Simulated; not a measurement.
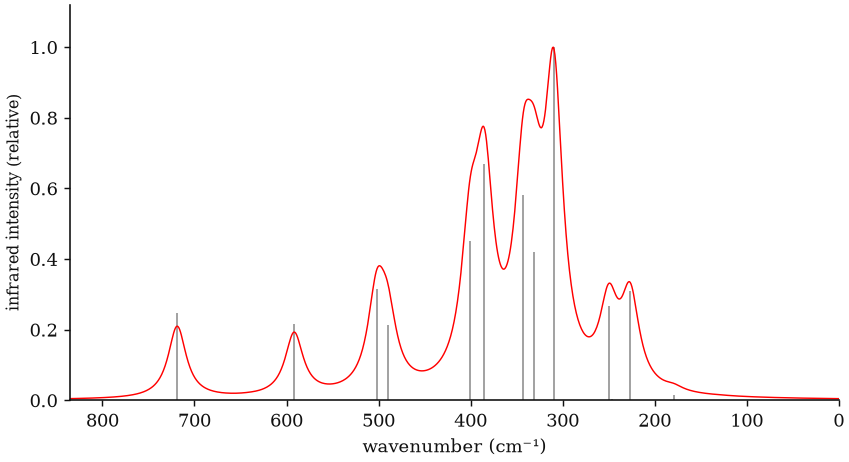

Plotted: infrared spectrum of the zone-centre phonons for HfO₂, space group P2_1/c (No. 14). Lines are broadened by Lorentzians of 24 cm⁻¹ full width; the spectrum is scaled to its strongest line. These are zero-field (TO) frequencies; inactive modes don't show.

Structure:
```cif
data_structure
_symmetry_space_group_name_H-M 'P 1'
_symmetry_Int_Tables_number 1
_cell_length_a 5.0959
_cell_length_b 5.1768
_cell_length_c 5.2712
_cell_angle_alpha 90.000
_cell_angle_beta 99.622
_cell_angle_gamma 90.000
_cell_volume 137.10
loop_
_atom_site_label
_atom_site_type_symbol
_atom_site_fract_x
_atom_site_fract_y
_atom_site_fract_z
_atom_site_occupancy
Hf1 Hf 0.27714 0.04297 0.20817 1
Hf2 Hf 0.72286 0.54297 0.29183 1
Hf3 Hf 0.72286 0.95703 0.79183 1
Hf4 Hf 0.27714 0.45703 0.70817 1
O1 O 0.44715 0.75816 0.47997 1
O2 O 0.55285 0.25816 0.02003 1
O3 O 0.55285 0.24184 0.52003 1
O4 O 0.44715 0.74184 0.97997 1
O5 O 0.07116 0.33720 0.34099 1
O6 O 0.92884 0.83720 0.15901 1
O7 O 0.92884 0.66280 0.65901 1
O8 O 0.07116 0.16280 0.84099 1
```

Calculation: infrared-active and silent optical phonons at the zone centre of an insulator with atoms at rest in the given cell, intensity summed over the level, zero macroscopic field, imaginary frequencies are negative; PAW. Level: PBEsol, no spin polarisation.

- wave cutoff: 420 eV
- k mesh: 6×6×6
- occupations: fixed
- pressure: 0 GPa

**Which are the strongest infrared lines?**

The strongest infrared line is at 309.6 cm⁻¹, followed by 385.0 (67 % of it), 342.7 (58 % of it) and 400.5 (45 % of it).

Time and hardware: the PBEsol phonon run behind this took 20 min on 4 threads of Arm Neoverse V1, with a peak memory of 5.1 GiB. Launch command: `dft run input.yaml --threads 4 --pin off --max-ram 12288MiB --backend cpu --events-out ev --progress --plain --runs-dir out`. The host was shared, so the time is rough. The program was a development build.
